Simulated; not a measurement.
System: HfN, space group F-43m (No. 216).

Starting cell:
```xyz
2
Lattice="0.0000 2.4548 2.4548 2.4548 0.0000 2.4548 2.4548 2.4548 0.0000" Properties=species:S:1:pos:R:3 pbc="T T T"
Hf    0.0000    0.0000    0.0000
N     3.6822    3.6822    3.6822
```

Computed with an electronic-structure code: all atoms of one element of a crystal moved along a line, all else fixed, by plane-wave density functional theory with PAW datasets, free energies less that of the undisturbed cell; scalar-relativistic. Level: PBEsol, no spin polarisation.

wave cutoff 420 eV; k mesh 16×16×16; occupations Gaussian; smearing width 0.15 eV; k shift (0, 0, 0) (mesh steps); start as given; moved element Hf; direction (0, 0, 1) (Cartesian unit vector).

The points at displacement −0.075, −0.025, 0.05 and 0.1 follow from computed ones by symmetry.

Predict the energy change and force along the direction (sum over moved atoms) against displacement. The displacement takes the values −0.1000, −0.0750, −0.0500, −0.0250, 0.0000, 0.0125, 0.0250, 0.0375, 0.0500, 0.0625, 0.0750, 0.0875, 0.1000 Å.

The energy rises on both sides of the starting structure, which is therefore the lowest of these points. The energy change is 0.0572 eV/cell at displacement −0.1000 Å and 0.0572 eV/cell at 0.1000 Å; the lowest computed point is at displacement 0.0000 Å (0.0000 eV/cell), and no other minimum shows. The force along the direction (sum over moved atoms) falls from 1.15 eV/Å at displacement −0.1000 Å to −1.15 eV/Å at 0.1000 Å, and changes sign near 0.000 Å. The harmonic force constant k (E = k x²/2 near the start) is 11.6 eV/Å².

```
displacement (Å)  energy change (eV/cell)  force along the direction (sum over moved atoms) (eV/Å)
         -0.1000                   0.0572                                                     1.15
         -0.0750                   0.0321                                                     0.85
         -0.0500                   0.0143                                                     0.57
         -0.0250                   0.0036                                                     0.29
          0.0000                   0.0000                                                     0.00
          0.0125                   0.0009                                                    -0.14
          0.0250                   0.0036                                                    -0.29
          0.0375                   0.0081                                                    -0.43
          0.0500                   0.0143                                                    -0.57
          0.0625                   0.0224                                                    -0.71
          0.0750                   0.0321                                                    -0.85
          0.0875                   0.0437                                                    -1.00
          0.1000                   0.0572                                                    -1.15
```

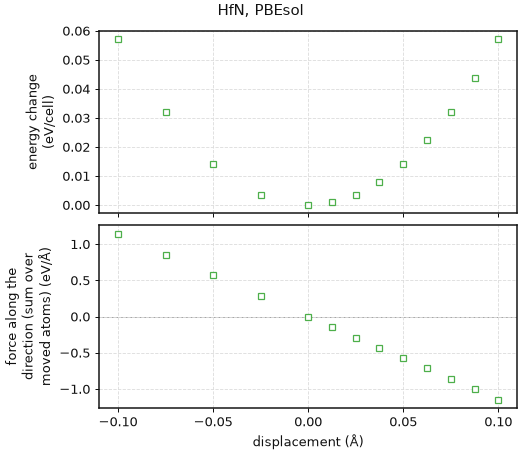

Keep in mind: no spin polarisation, a magnetic state may lie lower; reference crystal is not relaxed.

Run times: 9 of the runs behind this (PBEsol single point; inputs of 2 atoms) took 5.9 to 45 s of wall time each (median 34 s), on one thread of Intel Xeon at 2.7 GHz. Launch command: `dft run input.yaml --threads 1 --pin off --max-ram 2560MiB --backend cpu --events-out ev --progress --plain --runs-dir out`. The hosts were shared, and the program was a development build.
